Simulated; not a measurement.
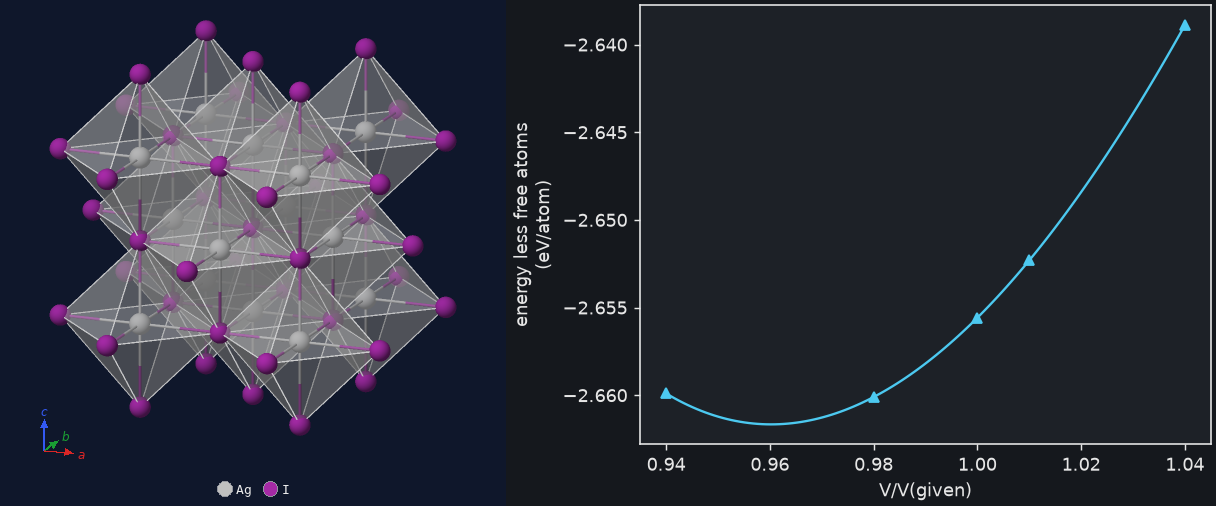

Plotted: energy less free atoms against V/V(given) for AgI, space group Fm-3m (No. 225). The conventional cell is drawn beside the plot.

Structure:
```
Ag I
1.0
     0.00000    3.03350    3.03350
     3.03350    0.00000    3.03350
     3.03350    3.03350    0.00000
Ag I
1 1
Direct
  0.00000 0.00000 0.00000
  0.50000 0.50000 0.50000
```

Method: periodic Kohn-Sham DFT of a crystal at fixed atoms, scaled to the stated factor times the given cell; pressure positive in compression, energy less spherical unpolarised free atoms. Level: PBEsol.

```tsv
setting	value
method	all-electron LAPW
relativity	scalar
k mesh	8×8×8
occupations	Fermi–Dirac
smearing width	0.01 eV
basis error target	0.25 (meV/atom)
nucleus	Gaussian
```

V(given) is 27.91 Å³/atom.

From this curve and the settings, what does the calculation give for the pressure at the same points?

The pressure falls from 1.065 GPa at V/V(given) 0.94 to −3.010 GPa at 1.04, and changes sign near 0.96.

```csv
V/V(given),pressure (GPa)
0.94,1.065
0.98,-0.900
1.00,-1.701
1.01,-2.063
1.04,-3.010
```

Limits of the calculation: no spin-orbit coupling on heavy atoms; small gap, it may come from the mesh.

Time and hardware: 5 timed runs behind this (inputs of 2 atoms) took 12 to 27 s of wall time each (median 12 s), on one thread of Arm Neoverse V2. Launch command: `dft run input.yaml --threads 1 --pin off --max-ram 3072MiB --backend cpu --events-out ev --progress --plain --runs-dir out`. The hosts were shared, so the times are rough. The program was a development build.
